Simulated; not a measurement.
# CaS: ab initio molecular dynamics, part 2 of 2

Aim: for CaS, run short molecular dynamics at set temperatures.

DFT PBE, scalar-relativistic, plane waves, PAW. Earlier steps stand in the parts before.

### 4 More of the same log: dynamics (npt_langevin) at 800 K, volume x 1.02

The COD entry's cell or inner coordinates are ideal or old and differ from later refinements, so a difference from it is no clean test against experiment.

The log, continued:

```text
md step     8: t =    24.00 fs  T =   467.3 K  F+E_penalty+E_count = -21785.51636719 eV  E_kin = 0.966519 eV  conserved = -21784.95236519 eV  P_inst = 0.3634 GPa  V = 376.4132 Å³  selection 1  (5 SCF iters)
md step     9: t =    27.00 fs  T =   424.0 K  F+E_penalty+E_count = -21785.42983930 eV  E_kin = 0.876895 eV  conserved = -21784.95213300 eV  P_inst = 0.4712 GPa  V = 376.1731 Å³  selection 1  (5 SCF iters)
md step    10: t =    30.00 fs  T =   309.1 K  F+E_penalty+E_count = -21785.35611867 eV  E_kin = 0.639199 eV  conserved = -21784.95143965 eV  P_inst = 0.5571 GPa  V = 375.7268 Å³  selection 1  (6 SCF iters)
md step    11: t =    33.00 fs  T =   313.2 K  F+E_penalty+E_count = -21785.29449406 eV  E_kin = 0.647687 eV  conserved = -21784.95147487 eV  P_inst = 0.7296 GPa  V = 375.1242 Å³  selection 1  (5 SCF iters)
md step    12: t =    36.00 fs  T =   375.9 K  F+E_penalty+E_count = -21785.25547150 eV  E_kin = 0.777404 eV  conserved = -21784.95180846 eV  P_inst = 0.9333 GPa  V = 374.3989 Å³  selection 1  (5 SCF iters)
md step    13: t =    39.00 fs  T =   398.8 K  F+E_penalty+E_count = -21785.23793593 eV  E_kin = 0.824736 eV  conserved = -21784.95217721 eV  P_inst = 1.0805 GPa  V = 373.7631 Å³  selection 1  (5 SCF iters)
md step    14: t =    42.00 fs  T =   432.8 K  F+E_penalty+E_count = -21785.22719953 eV  E_kin = 0.895053 eV  conserved = -21784.95209500 eV  P_inst = 1.2093 GPa  V = 373.2788 Å³  selection 1  (5 SCF iters)
md step    15: t =    45.00 fs  T =   565.5 K  F+E_penalty+E_count = -21785.22125954 eV  E_kin = 1.169562 eV  conserved = -21784.95310893 eV  P_inst = 1.3854 GPa  V = 372.8393 Å³  selection 1  (5 SCF iters)
md step    16: t =    48.00 fs  T =   567.2 K  F+E_penalty+E_count = -21785.22218924 eV  E_kin = 1.173036 eV  conserved = -21784.95330226 eV  P_inst = 1.4730 GPa  V = 372.4112 Å³  selection 1  (5 SCF iters)
md step    17: t =    51.00 fs  T =   648.1 K  F+E_penalty+E_count = -21785.21479166 eV  E_kin = 1.340399 eV  conserved = -21784.95383866 eV  P_inst = 1.5864 GPa  V = 372.1133 Å³  selection 1  (5 SCF iters)
md step    18: t =    54.00 fs  T =   632.7 K  F+E_penalty+E_count = -21785.19899429 eV  E_kin = 1.308592 eV  conserved = -21784.95395882 eV  P_inst = 1.6022 GPa  V = 372.0654 Å³  selection 1  (5 SCF iters)
md step    19: t =    57.00 fs  T =   659.1 K  F+E_penalty+E_count = -21785.18457727 eV  E_kin = 1.363202 eV  conserved = -21784.95401296 eV  P_inst = 1.6407 GPa  V = 372.0265 Å³  selection 1  (5 SCF iters)
md step    20: t =    60.00 fs  T =   598.0 K  F+E_penalty+E_count = -21785.15628600 eV  E_kin = 1.236776 eV  conserved = -21784.95349414 eV  P_inst = 1.6847 GPa  V = 371.7543 Å³  selection 1  (6 SCF iters)
md step    21: t =    63.00 fs  T =   629.7 K  F+E_penalty+E_count = -21785.11025524 eV  E_kin = 1.302401 eV  conserved = -21784.95339405 eV  P_inst = 1.8444 GPa  V = 371.2491 Å³  selection 1  (5 SCF iters)
md step    22: t =    66.00 fs  T =   649.0 K  F+E_penalty+E_count = -21785.04789369 eV  E_kin = 1.342191 eV  conserved = -21784.95367562 eV  P_inst = 2.0136 GPa  V = 370.7579 Å³  selection 1  (5 SCF iters)
md step    23: t =    69.00 fs  T =   792.4 K  F+E_penalty+E_count = -21784.97345813 eV  E_kin = 1.638789 eV  conserved = -21784.95439373 eV  P_inst = 2.2573 GPa  V = 370.3204 Å³  selection 1  (5 SCF iters)
md step    24: t =    72.00 fs  T =   798.5 K  F+E_penalty+E_count = -21784.90812203 eV  E_kin = 1.651411 eV  conserved = -21784.95345182 eV  P_inst = 2.3971 GPa  V = 369.8786 Å³  selection 1  (5 SCF iters)
md step    25: t =    75.00 fs  T =   752.1 K  F+E_penalty+E_count = -21784.85957987 eV  E_kin = 1.555411 eV  conserved = -21784.95313332 eV  P_inst = 2.4595 GPa  V = 369.5418 Å³  selection 1  (5 SCF iters)
md step    26: t =    78.00 fs  T =   700.4 K  F+E_penalty+E_count = -21784.81391615 eV  E_kin = 1.448588 eV  conserved = -21784.95318952 eV  P_inst = 2.4781 GPa  V = 369.4345 Å³  selection 1  (5 SCF iters)
md step    27: t =    81.00 fs  T =   686.6 K  F+E_penalty+E_count = -21784.75243382 eV  E_kin = 1.419926 eV  conserved = -21784.95274088 eV  P_inst = 2.4879 GPa  V = 369.6184 Å³  selection 1  (5 SCF iters)
md step    28: t =    84.00 fs  T =   693.7 K  F+E_penalty+E_count = -21784.68202567 eV  E_kin = 1.434722 eV  conserved = -21784.95323166 eV  P_inst = 2.5128 GPa  V = 369.8928 Å³  selection 1  (5 SCF iters)
md step    29: t =    87.00 fs  T =   684.0 K  F+E_penalty+E_count = -21784.62770170 eV  E_kin = 1.414573 eV  conserved = -21784.95301141 eV  P_inst = 2.5154 GPa  V = 370.1414 Å³  selection 1  (5 SCF iters)
md step    30: t =    90.00 fs  T =   717.4 K  F+E_penalty+E_count = -21784.58822776 eV  E_kin = 1.483647 eV  conserved = -21784.95332682 eV  P_inst = 2.5205 GPa  V = 370.3194 Å³  selection 1  (6 SCF iters)
md step    31: t =    93.00 fs  T =   717.1 K  F+E_penalty+E_count = -21784.56138249 eV  E_kin = 1.483078 eV  conserved = -21784.95289181 eV  P_inst = 2.4888 GPa  V = 370.4726 Å³  selection 1  (5 SCF iters)
md step    32: t =    96.00 fs  T =   792.1 K  F+E_penalty+E_count = -21784.55774749 eV  E_kin = 1.638149 eV  conserved = -21784.95366387 eV  P_inst = 2.4468 GPa  V = 370.7456 Å³  selection 1  (5 SCF iters)
md step    33: t =    99.00 fs  T =   792.6 K  F+E_penalty+E_count = -21784.57737674 eV  E_kin = 1.639136 eV  conserved = -21784.95470654 eV  P_inst = 2.3032 GPa  V = 371.1070 Å³  selection 1  (5 SCF iters)
md step    34: t =   102.00 fs  T =   955.5 K  F+E_penalty+E_count = -21784.60071031 eV  E_kin = 1.976205 eV  conserved = -21784.95675107 eV  P_inst = 2.2397 GPa  V = 371.5236 Å³  selection 1  (5 SCF iters)
md step    35: t =   105.00 fs  T =   887.9 K  F+E_penalty+E_count = -21784.60380482 eV  E_kin = 1.836248 eV  conserved = -21784.95628865 eV  P_inst = 2.0626 GPa  V = 371.9910 Å³  selection 1  (5 SCF iters)
md step    36: t =   108.00 fs  T =   852.4 K  F+E_penalty+E_count = -21784.59892098 eV  E_kin = 1.762897 eV  conserved = -21784.95574298 eV  P_inst = 1.9277 GPa  V = 372.4393 Å³  selection 1  (5 SCF iters)
md step    37: t =   111.00 fs  T =   958.4 K  F+E_penalty+E_count = -21784.59574025 eV  E_kin = 1.982154 eV  conserved = -21784.95580244 eV  P_inst = 1.8944 GPa  V = 372.8679 Å³  selection 1  (5 SCF iters)
md step    38: t =   114.00 fs  T =   975.3 K  F+E_penalty+E_count = -21784.59177394 eV  E_kin = 2.017069 eV  conserved = -21784.95500034 eV  P_inst = 1.8578 GPa  V = 373.1681 Å³  selection 1  (5 SCF iters)
md step    39: t =   117.00 fs  T =   925.9 K  F+E_penalty+E_count = -21784.59224372 eV  E_kin = 1.915012 eV  conserved = -21784.95474109 eV  P_inst = 1.8402 GPa  V = 373.1594 Å³  selection 1  (5 SCF iters)
Crystal: 16 atoms, lattice volume = 373.045 Å³
iter 1 solved again at ethr=1.01e-5 eV; its pass at ethr=3.10e-3 eV (dr2=1.29e-2 eV) is discarded
SCF iter   1: F=—  HF=-21784.606666 eV  |F-HF|=—  |Δ(HF+E_count)|=         —  Δρ=1.55e-3  dr2=1.30e-2  ethr=1.01e-5  ⟨swp⟩=1.5  Hψ=1783  notcnv=0
preconditioner: auto → Resta (q_TF=auto, 2.283 Å⁻¹)  ε∞=4.4  [insulator: Δε(μ)=2.943 eV  Ē_g=8.332 eV  σ=0.069 eV  W_gap=1.00  n_scr=64 (ndim 8)  ℏωp=15.4 eV  f_vac=0.000  D(μ)=0.00/eV (n_scr^D=0)  ε∞_Penn≈4.4]
SCF iter   2: F=—  HF=-21784.603889 eV  |F-HF|=—  |Δ(HF+E_count)|=   2.78e-3  Δρ=8.21e-4  dr2=3.33e-3  ethr=1.01e-5  ⟨swp⟩=3.0  Hψ=548  notcnv=0
SCF iter   3: F=—  HF=-21784.603295 eV  |F-HF|=—  |Δ(HF+E_count)|=   5.94e-4  Δρ=1.63e-4  dr2=1.26e-4  ethr=2.60e-6  ⟨swp⟩=2.0  Hψ=497  notcnv=0
SCF iter   4: F=—  HF=-21784.603307 eV  |F-HF|=—  |Δ(HF+E_count)|=   1.24e-5  Δρ=3.31e-5  dr2=3.62e-6  ethr=9.83e-8  ⟨swp⟩=2.0  Hψ=481  notcnv=0
SCF iter   5: F=—  HF=-21784.603771 eV  |F-HF|=—  |Δ(HF+E_count)|=   4.64e-4  Δρ=7.12e-6  dr2=1.80e-7  ethr=2.83e-9  ⟨swp⟩=2.0  Hψ=544  notcnv=0
SCF iter   6: F=-21784.603771 eV  HF=-21784.603771 eV  |F-HF|=2.90e-9  |Δ(HF+E_count)|=   1.91e-7  Δρ=1.80e-6  dr2=1.34e-8  ethr=7.81e-11  ⟨swp⟩=4.0  Hψ=944  notcnv=0
SCF 41 converged in 6 iterations: F = -21784.603771 eV  dr2 = 1.34e-8
md step    40: t =   120.00 fs  T =   861.8 K  F+E_penalty+E_count = -21784.60377150 eV  E_kin = 1.782364 eV  conserved = -21784.95461980 eV  P_inst = 1.8218 GPa  V = 373.0452 Å³  selection 1  (6 SCF iters)
Basis set: ecut = 420 eV, 7391 PW (Γ), exchange–correlation on 120×120×120 points (8 copies of the dense FFT grid, shifted against one another)
Initial wavefunctions: pseudopotential atomic-orbital guess (no wavefunctions were taken with the density)
iter 1 solved again at ethr=1.61e-6 eV; its pass at ethr=3.10e-3 eV (dr2=2.06e-3 eV) is discarded
SCF iter   1: F=—  HF=-21784.603890 eV  |F-HF|=—  |Δ(HF+E_count)|=         —  Δρ=5.37e-6  dr2=1.07e-7  ethr=1.61e-6  ⟨swp⟩=3.0  Hψ=2398  notcnv=0
eigensolver tolerance schedule: the retry pair's looser diagonalisation over-reported the residual by 19181.01 of it (diagonalisation noise at an unbounded share of the residual, at the tolerance the schedule requests for it); recorded, not acted on — ethr = c·dr2/N_el stays at c = 1.0e-1
preconditioner: auto → Resta (q_TF=auto, 2.283 Å⁻¹)  ε∞=4.4  [insulator: Δε(μ)=2.943 eV  Ē_g=8.331 eV  σ=0.069 eV  W_gap=1.00  n_scr=64 (ndim 8)  ℏωp=15.4 eV  f_vac=0.000  D(μ)=0.00/eV (n_scr^D=0)  ε∞_Penn≈4.4]
SCF iter   2: F=—  HF=-21784.603752 eV  |F-HF|=—  |Δ(HF+E_count)|=   1.37e-4  Δρ=3.30e-6  dr2=4.65e-8  ethr=7.81e-11  ⟨swp⟩=3.0  Hψ=1324  notcnv=0
SCF iter   3: F=-21784.603752 eV  HF=-21784.603752 eV  |F-HF|=4.98e-9  |Δ(HF+E_count)|=   7.04e-9  Δρ=2.05e-6  dr2=1.59e-8  ethr=3.63e-11  ⟨swp⟩=2.0  Hψ=857  notcnv=0
SCF 42 converged in 3 iterations: F = -21784.603752 eV  dr2 = 1.59e-8
SCF converged after 3 iterations
Free energy (F): -21784.603752 eV
Harris-Foulkes:  -21784.603752 eV  (|F-HF|=4.98e-9)
Internal energy: -21784.603752 eV  (E = F + TS)
E sigma→0 (E₀):  -21784.603752 eV
Fermi energy:    7.176405 eV
--- Per-component energies (eV) ---
  E_band       = -1089.321033
  E_kinetic    = 3094.536178
  E_local      = -6692.728184  (includes V_loc(G=0)·N_el)
  E_nonlocal   = 734.157285
  E_hartree    = 2208.843978
  E_xc         = -1888.577121
  E_vxc        = -2087.094884  (∫ρ·V_xc dr)
  E_paw        = -11669.540927  (= ΣΔE_a)
  E_vpaw       = -555.881987  (= ΣTr[D̂ρ^β])
  E_aug_tail   = -0.000037  (compensation charges beyond the density's cutoff)
  E_ewald      = -7571.294924
  E_smearing   = -0.000000  (= −TS)
  E_closure    = 0.000000  (closes the sum)
  Σ components = -21784.603752   (vs F -21784.603752, Δ=0.00e0)
--- Forces (eV/Å), atoms counted from 1 ---
  atom   1  Ca    -0.60432250    -0.43157111    -0.39030949
  atom   2  Ca    -0.19792202    -0.20349781     0.73208129
  atom   3  Ca     0.20370758     0.93959949     0.33011286
  atom   4  Ca     0.43309418    -0.29060698     0.31118769
  atom   5  Ca     0.18025073     1.64293119     0.28616689
  atom   6  Ca     0.22799131     0.08785593     0.32736278
  atom   7  Ca     0.08496353     0.46089441    -1.64466298
  atom   8  Ca    -0.77377323     0.32600568    -0.29654120
  atom   9  S     -0.66563504     0.11547514     0.03467516
  atom  10  S      0.43273771    -1.58625057     0.22791040
  atom  11  S      0.17652737    -0.27836826    -0.62142614
  atom  12  S     -0.12521745     0.07071353     0.02052139
  atom  13  S      0.01697289    -0.57786805     0.34387747
  atom  14  S      0.95533150    -0.66688874     0.19965609
  atom  15  S      0.15357249     0.68271303     0.58766669
  atom  16  S     -0.49829075    -0.29114326    -0.44826680
  max |Σ_I F_I| component: 1.21e-5 eV/Å
--- Stress (GPa, compression-positive) ---
        0.564448       0.056326      -0.058111
        0.056326       1.941511       0.234693
       -0.058111       0.234693       1.428540
  P = ⅓ Tr σ = 1.3115 GPa (13.115 kbar)
--- MD trajectory: 40 steps, t = 0.0 → 120.0 fs ---
  final state: T = 861.8 K   F+E_penalty+E_count = -21784.60377150 eV   E_kin = 1.782364 eV
  conserved energy: peak-to-peak 5.311e-3 eV (3.320e-4 eV/atom) over 120.0 fs
  cell: V = 373.0452 Å³ at the end; means of 41 rows, the approach among them: V = 372.8509 Å³, P_inst = 1.4524 GPa
  mean static stress (GPa): xx 0.9048  yy 1.1096  zz 1.1877  yz -0.0211  xz 0.0616  xy -0.0822
  the result is of one more SCF, on plane waves selected at the last cell: its energy does not rank with the rows'
```

It took 1.7 min on 4 threads of Arm Neoverse V2, shared host; peak memory 0.93 GiB.

### 5 Along the run

Every 2 steps (energy changes from step 0; pressure with its kinetic part):

```tsv
time (fs)	T (K)	potential (meV/atom)	pressure (GPa)
0.0	750	0.0	0.1
6.0	588	3.8	0.0
12.0	503	12.4	0.0
18.0	447	23.7	0.1
24.0	467	36.3	0.4
30.0	309	46.3	0.6
36.0	376	52.6	0.9
42.0	433	54.3	1.2
48.0	567	54.6	1.5
54.0	633	56.1	1.6
60.0	598	58.8	1.7
66.0	649	65.5	2.0
72.0	798	74.3	2.4
78.0	700	80.2	2.5
84.0	694	88.4	2.5
90.0	717	94.3	2.5
96.0	792	96.2	2.4
102.0	956	93.5	2.2
108.0	852	93.6	1.9
114.0	975	94.0	1.9
120.0	862	93.3	1.8
```

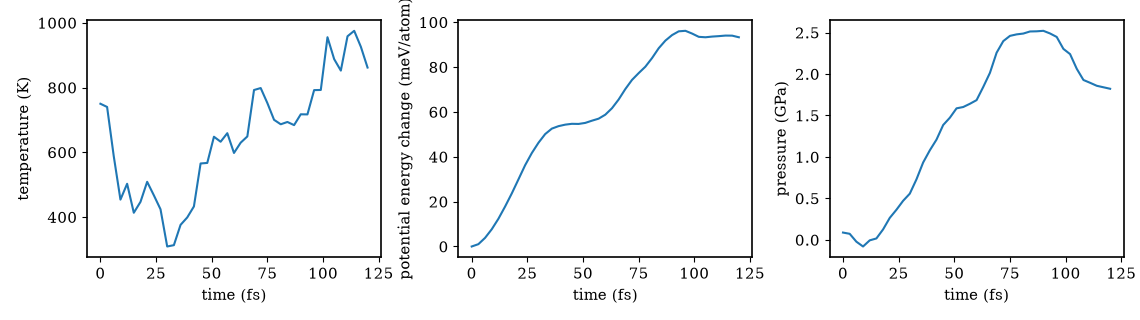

Traces against time.

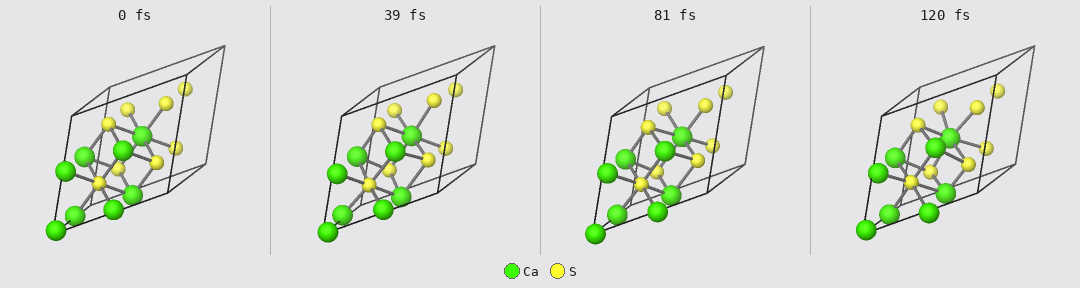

Four frames. Bonds are those of the first frame, kept until they stretch by 40 %. Each atom of the cell is drawn once.

Frames as positions (Å) and forces (eV/Å):

```xyz
16
Lattice="-5.696 -5.696 0.000 -5.696 0.000 -5.696 0.000 -5.696 -5.696" Properties=species:S:1:pos:R:3:forces:R:3 pbc="T T T" time_fs=81.0 T_K=687
Ca   -5.650   -5.742   -5.596    0.180    0.628   -0.446
Ca   -2.890   -2.823   -5.529    0.028   -0.070   -0.463
Ca   -2.932   -5.798   -2.760    0.225    0.514   -0.683
Ca   -0.104   -2.854   -2.710    0.263   -0.238    0.189
Ca   -5.575   -2.859   -2.783   -0.827   -0.131   -0.151
Ca   -2.888   -0.183   -2.773    0.770    0.607    0.249
Ca   -2.985   -2.980    0.315    0.653    0.510   -0.964
Ca    0.021    0.152    0.190   -0.249   -0.552   -1.249
S    -2.897   -2.952   -2.665    0.297    0.193   -0.064
S    -5.725   -5.869   -2.915   -0.267    0.888    0.710
S    -5.629   -2.704   -5.548   -0.511   -0.412   -0.188
S    -8.366   -5.731   -5.870   -0.662    0.264    1.459
S    -2.847   -5.588   -5.556    0.140   -0.460   -0.406
S    -5.774   -8.433   -5.708    0.243   -0.656    0.327
S    -5.501   -5.700   -8.651   -0.765    0.073    1.166
S    -8.684   -8.417   -8.478    0.482   -1.158    0.514
16
Lattice="-5.714 -5.714 0.000 -5.714 0.000 -5.714 0.000 -5.714 -5.714" Properties=species:S:1:pos:R:3:forces:R:3 pbc="T T T" time_fs=120.0 T_K=862
Ca   -5.583   -5.593   -5.610   -0.604   -0.432   -0.390
Ca   -2.876   -2.857   -5.637   -0.198   -0.204    0.732
Ca   -2.901   -5.974   -2.880    0.204    0.940    0.330
Ca   -0.214   -2.841   -2.797    0.433   -0.291    0.311
Ca   -5.710   -3.161   -2.696    0.180    1.643    0.286
Ca   -3.028   -0.249   -2.790    0.228    0.088    0.327
Ca   -2.957   -3.057    0.536    0.085    0.461   -1.645
Ca    0.119   -0.112    0.135   -0.774    0.326   -0.297
S    -2.831   -3.071   -2.698   -0.666    0.115    0.035
S    -5.889   -5.668   -2.810    0.433   -1.586    0.228
S    -5.832   -2.836   -5.458    0.177   -0.278   -0.621
S    -8.557   -5.769   -5.625   -0.125    0.071    0.021
S    -2.849   -5.660   -5.702    0.017   -0.578    0.344
S    -5.884   -8.403   -5.585    0.955   -0.667    0.200
S    -5.802   -5.983   -8.600    0.154    0.683    0.588
S    -8.606   -8.670   -8.279   -0.498   -0.291   -0.448
```

Pair distribution functions g(r) over the second half, up to half the cell's height:

```tsv
r (Å)	Ca-S
2.45	0.0
2.55	1.4
2.65	3.2
2.75	6.4
2.85	7.4
2.95	3.9
3.05	2.8
3.15	2.0
3.25	0.1
```

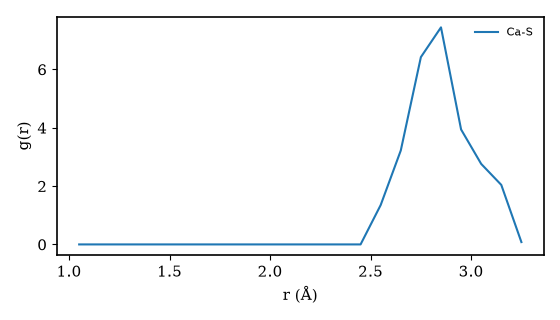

Pair distribution functions, second half of the run.

### 6 What came out

This closing draws on all 2 parts.

| quantity | value |
| --- | --- |
| mean temperature, second half (800 K run) | 782 K, spread 111 K |
| mean pressure, second half (800 K run) | 2.2 GPa |
| mean potential energy above the perfect cell (800 K run) | 85 meV/atom |
| mean volume, second half (800 K run) | 23.19 Å³/atom |
| mean square move, first to last frame (800 K run) | Ca 0.06, S 0.04 Å² |

Over the second half of the 800 K run the temperature averages 782 K, with a standard deviation of 111 K. The trajectories are far too short for converged averages.
